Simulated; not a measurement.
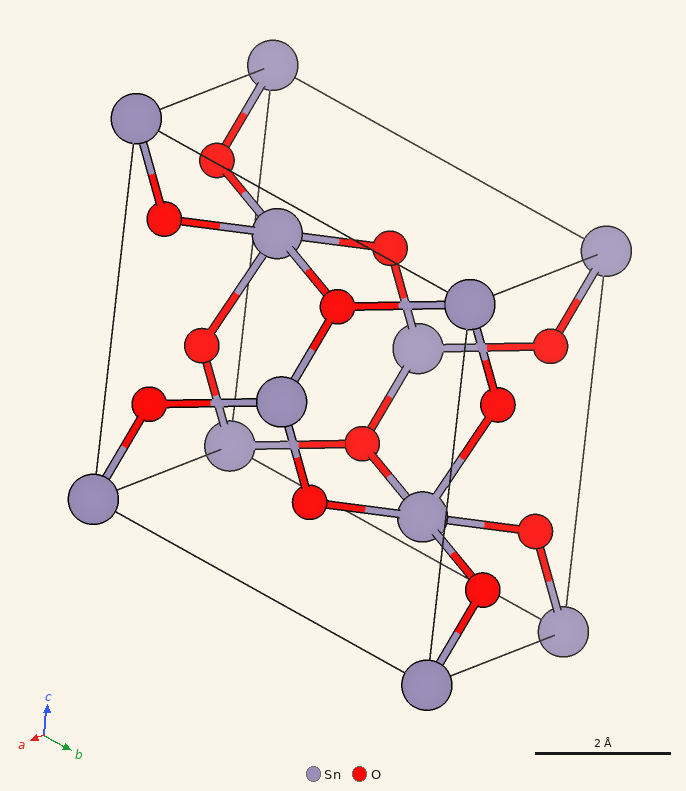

Ball-and-stick representation of a periodic structure, projected slightly off an axis. Atoms at the boundary of the unit cell (the box) are drawn once for each face, edge or corner they touch.

Cell dimensions are a = 5.68 Å, b = 5.68 Å, c = 5.74 Å, α = 111.70°, β = 108.13°, γ = 108.14°.

**Formula?**

SnO$_{2}$. The cell holds 4 Sn, 8 O, counting shared atoms by their share.

**What is O bonded to?**

Each O has three Sn at about 2.0 Å.

**Name the symmetric structure of which this is a distorted version.**

Strictly the space group is C2/m (No. 12, within 0.01 Å). It is a distorted form of a primitive tetragonal structure, space group P4_2/mnm (No. 136) within 0.25 Å: rutile.

The model was built from a structure listed in the Materials Project. It was relaxed with DFT r2SCAN, scalar-relativistic, plane waves, PAW under a constraint or pressure on the cell, so some stress remains.

The r2SCAN cell relaxation behind this (12 atoms in its input) took 92 s on 2 threads of Intel Xeon 6975P-C (Granite Rapids), with a peak memory of 1.2 GiB. The host was shared, so the time is rough. The program was a development build.
